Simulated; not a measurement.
Geometry relaxation of AlGa₃N₄ (part 1 of 2)

AlGa₃N₄ (Pm, 8 atoms in the cell), computed with DFT PBEsol, scalar-relativistic, plane waves, PAW, no spin polarisation.

The structure derives from a Materials Project entry. Figures and captions count atoms from 1; the log counts them from 0 in places.

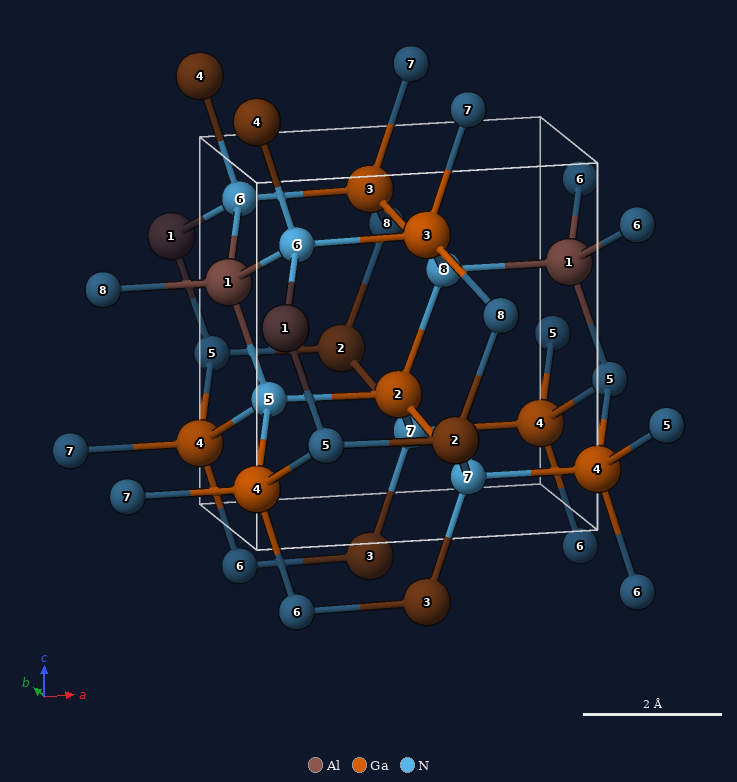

Fig. 1: The input geometry (ball-and-stick view of the cell of the calculation, seen slightly off an axis; neighbours outside the cell are drawn fainter; atoms are numbered from 1 in the order of the input). An atom can appear more than once, as a periodic image. Near neighbours in the periodic cell (some may lie outside the picture): Al has 4 N at 1.89 to 1.90 Å; Ga has 4 N at 1.94 to 1.97 Å; N has 1 Al at 1.89 Å and 3 Ga at 1.95 to 1.96 Å; N has 2 Al at 1.90 Å and 2 Ga at 1.96 to 1.97 Å; N has 4 Ga at 1.94 to 1.95 Å.

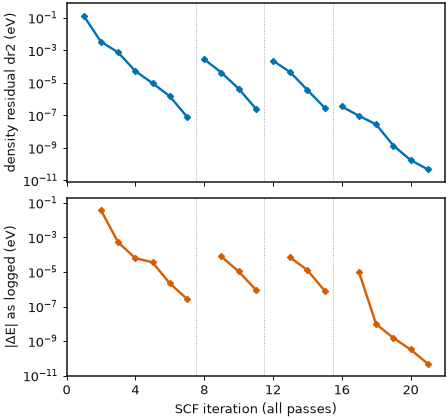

Fig. 2: Convergence of the self-consistent field: density residual dr2 and size of the energy change against the SCF iteration. The dotted lines part the SCF passes of the relaxation: geometry steps, rejected trials and re-solves on a re-selected basis. The passes take 7, 4, 4 and 6 iterations.

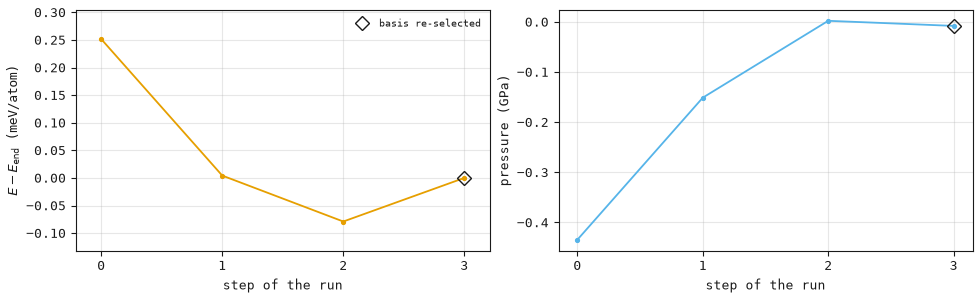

Fig. 3: Progress of the relaxation, step by step (the first geometry is step 0 here and step 1 in the log). The largest moves relative to the cell, 0.007 Å, are those of N5, N6 and N8. By element the largest moves are N 0.007 Å, Ga 0.001 Å, Al 0.001 Å. Cell: a 5.146 → 5.142 Å (−0.1 %), b 3.167 → 3.165 Å (−0.1 %), c 5.484 → 5.478 Å (−0.1 %). Volume −0.2 %. Distances before and after: Ga4–N6 1.965 → 1.958 Å, Al1–N8 1.893 → 1.899 Å, Ga3–N6 1.967 → 1.961 Å, Al1–N5 1.890 → 1.895 Å. The space group stays Pm (No. 6). After 2 geometry steps the energy has fallen by 0.3 meV per atom. The largest force component goes from 0.16 to 0.0045 eV/Å. The pressure goes from −0.43 to −0.01 GPa. A last SCF at the same geometry on a re-selected plane-wave basis shifts the energy by +0.1 meV per atom. (Atoms are counted from 1 in the order of the input.)

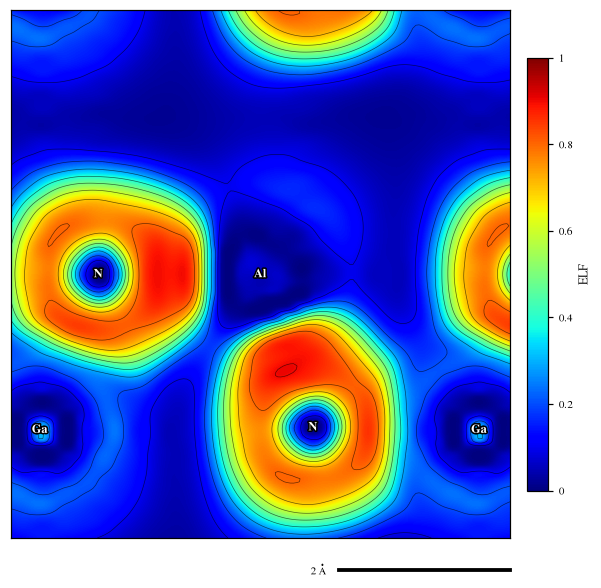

Fig. 4: Electron localisation function on the (010) plane of the conventional cell. The section cuts through Al, Ga and N sites. Ga–N (1.94 Å): the ELF is about 0.45 at the midpoint. The plotted fields are those of the smooth pseudo-waves, so they aren't physical inside the PAW spheres.

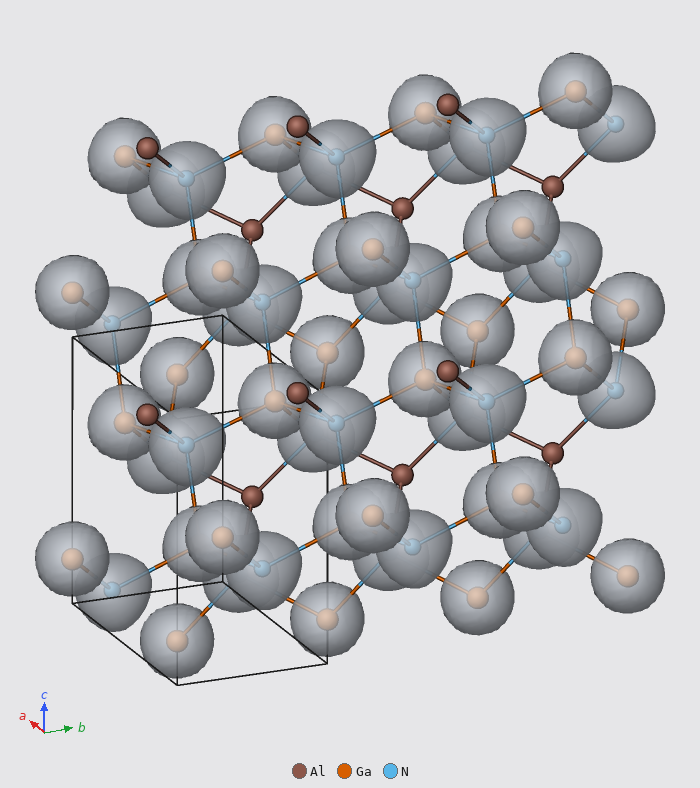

Fig. 5: Isosurface of the valence charge density (pseudo) at 1 e/Å³ (grey), seen at an oblique angle. Sticks mark near contacts. The outline is the cell set on symmetry axes. At this value the density breaks into separate islands; it holds about 65 % of the electrons treated as valence (semicore included). It is pinched off along the Al–N (1.89 Å) and Ga–N (1.94 Å) contacts. On the grid the lowest density along these lines, outside the cores, is 0.57 e/Å³ (Al–N, 1.89 Å) and 0.74 e/Å³ (Ga–N, 1.94 Å).

The input that produced these results follows, with the program's output.

The input:
```yaml
crystal:
  lattice:
    - [5.1455897724, 0.0, 0.0]
    - [0.0, 3.16707762, 0.0]
    - [-0.0037175149, 0.0, 5.4836534091]
  atoms:
    - { symbol: Al, position: [0.00050108, 0.5, 0.6673044] }
    - { symbol: Ga, position: [0.49913931, 0.5, 0.33514653] }
    - { symbol: Ga, position: [0.49913488, 0.0, 0.83132616] }
    - { symbol: Ga, position: [0.99990822, 0.0, 0.16624089] }
    - { symbol: "N", position: [0.11923844, 0.5, 0.34129715] }
    - { symbol: "N", position: [0.11682905, 0.0, 0.82526452] }
    - { symbol: "N", position: [0.62024701, 0.0, 0.16615093] }
    - { symbol: "N", position: [0.63260202, 0.5, 0.66727042] }
basis:
  ecutwfc: 420
kpoints:
  mp_grid: { grid: [6, 8, 6] }
hamiltonian:
  xc: pbesol
scf:
  occupations: { method: gaussian, width: 0.02 }
output:
  forces: true
  stress: true
  eigenvalues: true
  write_density: true
  write_potential: true
  elf: true
  volumetric_format: npy
relax:
  adjacent_minimum: "off"
  f_tol: 0.005
  max_steps: 80
  cell: { stress_tol: 0.05 }
```

Launch command:
```bash
dft run input.yaml --threads 2 --pin off --max-ram 5120MiB --backend cpu --events-out ev --progress --plain --runs-dir out
```

The program's output:
```
Engine: dft, x86_64-unknown-linux-gnu
Pseudopotentials: kind: paw
Pseudopotential: Al, paw, valence charge 3, recommended cutoff 420 eV (normal), Al.paw
Pseudopotential: Ga, paw, valence charge 13, recommended cutoff 420 eV (normal), Ga.paw
Pseudopotential: N, paw, valence charge 5, recommended cutoff 420 eV (normal), N.paw
Functional definition: PBEsol
  exchange = pbesol_x
  correlation = pbesol_c
Crystal: 8 atoms, lattice volume = 89.364 Å³
Basis set: ecut = 420 eV, 1757 PW (Γ), exchange–correlation on 72×48×80 points (8 copies of the dense FFT grid, shifted against one another)
Bands: 39, of which v1, the nominal top of the filled ones, is band 31 counted from 1 (30 counted from 0)
Symmetry: 2 space group operations
Space group: Pm (ITA 6), of the structure as read, at distance tolerance 4.5e-5 Å
k-points: 100 of 288 (time reversal used)
Non-local potential: Al, projectors of the file, l = 0: 2, l = 1: 2, l = 2: 1
Non-local potential: Ga, projectors of the file, l = 0: 2, l = 1: 2, l = 2: 3, l = 3: 1
Non-local potential: N, projectors of the file, l = 0: 2, l = 1: 2, l = 2: 1
PAW form: soft (Blöchl's): semilocal exchange-correlation on the pseudo side does not see the compensation charge
PAW frozen core: Al, regenerated for the run's functional, and the local potential with it (the file was generated under x = pbe(κ = 0.804, μ = 0.2195149727645171), c = pbe(β = 0.06672455060314922))
PAW frozen core: Ga, regenerated for the run's functional, and the local potential with it (the file was generated under x = pbe(κ = 0.804, μ = 0.2195149727645171), c = pbe(β = 0.06672455060314922))
PAW frozen core: N, regenerated for the run's functional, and the local potential with it (the file was generated under x = pbe(κ = 0.804, μ = 0.2195149727645171), c = pbe(β = 0.06672455060314922))
PAW one-centre angular grid: Al, 110 points (default); XC on 64 Gauss nodes
PAW one-centre angular grid: Ga, 590 points (default); XC on 64 Gauss nodes
PAW one-centre angular grid: N, 110 points (default); XC on 64 Gauss nodes
Initial density: superposition of atomic densities (neutral atoms: chi_scale 0, normalization atom), corrected by the library's trained network
Initial wavefunctions: pseudopotential atomic-orbital guess
Functional: x = pbesol(κ = 0.804, μ = 0.12345679012345678), c = pbesol(β = 0.046)
SCF iter   1: F=—  HF=-13274.505200 eV  |F-HF|=—  |Δ(HF+E_count)|=         —  Δρ=1.23e-2  dr2=1.34e-1  ethr=1.77e-3  ⟨swp⟩=6.4  Hψ=15764  notcnv=0
preconditioner: auto → Resta (q_TF=auto, 2.567 Å⁻¹)  ε∞=4.7  [insulator: Δε(μ)=2.259 eV  Ē_g=16.091 eV  σ=0.020 eV  W_gap=1.00  n_scr=22 (ndim 8)  ℏωp=30.9 eV  f_vac=0.000  D(μ)=0.00/eV (n_scr^D=0)  ε∞_Penn≈4.7]
SCF iter   2: F=—  HF=-13274.467137 eV  |F-HF|=—  |Δ(HF+E_count)|=   3.81e-2  Δρ=1.88e-3  dr2=3.38e-3  ethr=2.16e-4  ⟨swp⟩=2.0  Hψ=6053  notcnv=0  defer=306
SCF iter   3: F=—  HF=-13274.466609 eV  |F-HF|=—  |Δ(HF+E_count)|=   5.27e-4  Δρ=9.13e-4  dr2=7.51e-4  ethr=5.45e-6  ⟨swp⟩=2.8  Hψ=6459  notcnv=0  defer=306
SCF iter   4: F=—  HF=-13274.466547 eV  |F-HF|=—  |Δ(HF+E_count)|=   6.28e-5  Δρ=2.53e-4  dr2=5.30e-5  ethr=1.21e-6  ⟨swp⟩=3.0  Hψ=7122  notcnv=0  defer=306
SCF iter   5: F=—  HF=-13274.466510 eV  |F-HF|=—  |Δ(HF+E_count)|=   3.65e-5  Δρ=1.14e-4  dr2=9.56e-6  ethr=8.55e-8  ⟨swp⟩=2.0  Hψ=6672  notcnv=0  defer=306
SCF iter   6: F=—  HF=-13274.466512 eV  |F-HF|=—  |Δ(HF+E_count)|=   2.20e-6  Δρ=3.85e-5  dr2=1.52e-6  ethr=1.54e-8  ⟨swp⟩=2.1  Hψ=6466  notcnv=0  defer=306
SCF iter   7: F=-13274.466512 eV  HF=-13274.466512 eV  |F-HF|=5.26e-9  |Δ(HF+E_count)|=   2.77e-7  Δρ=9.91e-6  dr2=8.26e-8  ethr=1.61e-10  ⟨swp⟩=11.2  Hψ=28016  notcnv=0
SCF 1 converged in 7 iterations: F = -13274.466512 eV  dr2 = 8.26e-8
  greatest PAW one-centre occupation: 0.995 electrons in one spin orbital (limit 2), on the Ga atom at site 3 (counted from 0), in its partial waves of l = 2
relax step   1: F+E_penalty+E_count = -13274.46651215 eV  Δ(F+E_penalty+E_count) = +0.000e0 eV  max|allowed force component| = 1.586e-1 eV/Å  Δτ_max = 0.0000 Å  P = -0.435 GPa  Ω = 89.364 Å³  (7 SCF iters, dr2 threshold 1.00e-7 eV, accepted)
Crystal: 8 atoms, lattice volume = 89.234 Å³
Basis set: ecut = 420 eV, 1749 PW (Γ), exchange–correlation on 72×48×80 points (8 copies of the dense FFT grid, shifted against one another)
Initial density: handed on by an earlier stage of this run
Initial wavefunctions: those handed on with the density
iter 1 solved again at ethr=4.44e-7 eV; its pass at ethr=3.10e-3 eV (dr2=2.75e-4 eV) is discarded
SCF iter   1: F=—  HF=-13274.468582 eV  |F-HF|=—  |Δ(HF+E_count)|=         —  Δρ=5.04e-4  dr2=2.85e-4  ethr=4.44e-7  ⟨swp⟩=2.0  Hψ=14336  notcnv=0
preconditioner: auto → Resta (q_TF=auto, 2.568 Å⁻¹)  ε∞=4.7  [insulator: Δε(μ)=2.356 eV  Ē_g=16.129 eV  σ=0.020 eV  W_gap=1.00  n_scr=22 (ndim 8)  ℏωp=31.0 eV  f_vac=0.000  D(μ)=0.00/eV (n_scr^D=0)  ε∞_Penn≈4.7]
SCF iter   2: F=—  HF=-13274.468503 eV  |F-HF|=—  |Δ(HF+E_count)|=   7.85e-5  Δρ=1.87e-4  dr2=4.29e-5  ethr=4.44e-7  ⟨swp⟩=2.0  Hψ=5053  notcnv=0
SCF iter   3: F=—  HF=-13274.468492 eV  |F-HF|=—  |Δ(HF+E_count)|=   1.08e-5  Δρ=6.18e-5  dr2=4.48e-6  ethr=6.92e-8  ⟨swp⟩=2.0  Hψ=4949  notcnv=0
SCF iter   4: F=-13274.468491 eV  HF=-13274.468491 eV  |F-HF|=1.33e-7  |Δ(HF+E_count)|=   9.48e-7  Δρ=1.61e-5  dr2=2.64e-7  ethr=1.29e-9  ⟨swp⟩=11.1  Hψ=34283  notcnv=0
SCF 2 converged in 4 iterations: F = -13274.468491 eV  dr2 = 2.64e-7
relax step   2: F+E_penalty+E_count = -13274.46849127 eV  Δ(F+E_penalty+E_count) = -1.979e-3 eV  max|allowed force component| = 7.865e-2 eV/Å  Δτ_max = 0.0041 Å  P = -0.151 GPa  Ω = 89.234 Å³  energy of the carried Pulay correction = +4.244e-4 eV  (4 SCF iters, dr2 threshold 8.00e-7 eV, accepted)
Crystal: 8 atoms, lattice volume = 89.165 Å³
iter 1 solved again at ethr=3.56e-7 eV; its pass at ethr=3.10e-3 eV (dr2=2.20e-4 eV) is discarded
```

Run time: a run of the PBEsol cell relaxation behind this (8 atoms in its input) needed 52 s on 2 threads of AMD EPYC 7R13 (Zen 3), with a peak memory of 0.6 GiB. The host was shared with other jobs. The program was a development build.
